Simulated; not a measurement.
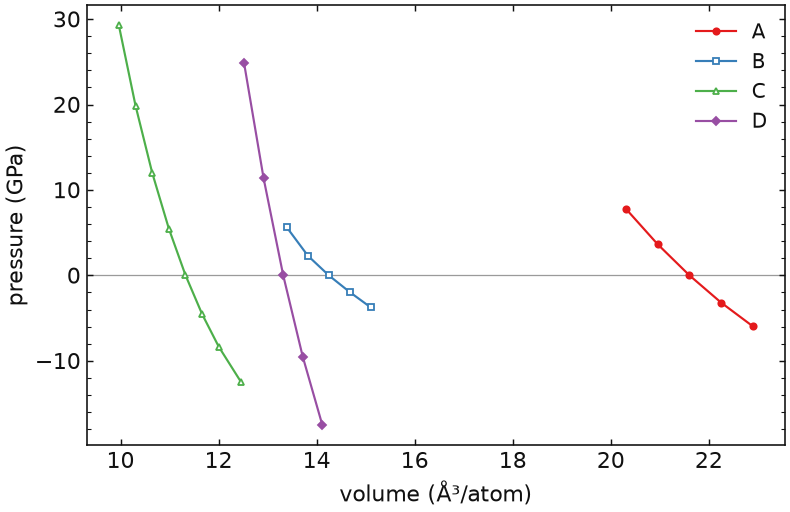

The picture above shows the pressure against volume, with one curve for each element, for Cu, Hf, Ru and Zn (all in space group P6_3/mmc (No. 194)). The labels are replaced by letters.

Computed with an electronic-structure code: third-order Birch-Murnaghan fit to density functional energies at scaled volumes of the given relaxed cell, shape and atoms relaxed at each volume; energies count from the fitted minimum; plane waves with PAW datasets, Γ-centred k mesh. Level: PBEsol, no spin polarisation.

```
       setting     value
   wave cutoff    420 eV
   occupations  Gaussian
smearing width    0.1 eV
```

> Which letter stands for which compound?

A: Hf; B: Zn; C: Cu; D: Ru.

Timing: 23 of the runs behind this took 5.7 to 56 s of wall time each (median 31 s), on 1 to 2 threads of various AMD EPYC, Arm Neoverse and Intel Xeon processors. Shared hosts; development build.
